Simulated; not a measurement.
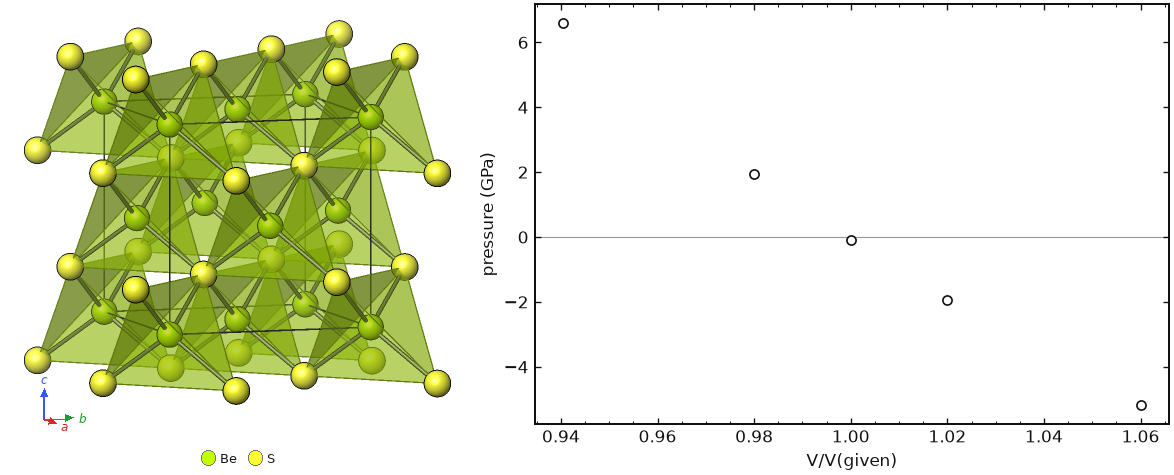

The plot gives the computed pressure against V/V(given) for BeS, space group F-43m (No. 216). The conventional cell is drawn beside the plot.

Cell as given: a = 3.444 Å, b = 3.444 Å, c = 3.444 Å, α = 60.00°, β = 60.00°, γ = 60.00°; 2 atoms.

Method: periodic Kohn-Sham DFT of a crystal at fixed atoms, scaled to the stated factor times the given cell; pressure positive in compression. Level: r2SCAN.

```csv
setting,value
method,frozen-core PAW
relativity,scalar
k mesh,8×8×8
occupations,Fermi–Dirac
smearing width,0.03 eV
wave cutoff,500 eV
PAW set,soft_2
```

V(given) is 14.44 Å³/atom.

Q: What does the pressure do across the range?

A: It falls from 6.6 GPa at V/V(given) 0.941 to −5.2 GPa at 1.060, and changes sign near 0.999.

Q: What does the calculation give for the volume at zero pressure from a fit of the pressures?

A: 14.4 Å³/atom.

Limits of the calculation: PAW files made with PBE.

The computed values:

```json
{"V/V(given)": "0.941", "pressure (GPa)": "6.6"}
{"V/V(given)": "0.980", "pressure (GPa)": "1.9"}
{"V/V(given)": "1.000", "pressure (GPa)": "-0.1"}
{"V/V(given)": "1.020", "pressure (GPa)": "-2.0"}
{"V/V(given)": "1.060", "pressure (GPa)": "-5.2"}
```

Time and hardware: 5 timed runs behind this (inputs of 2 atoms) needed 4 to 24 s of wall time each (median 4.2 s), on one thread (processor not recorded). The program was a development build.
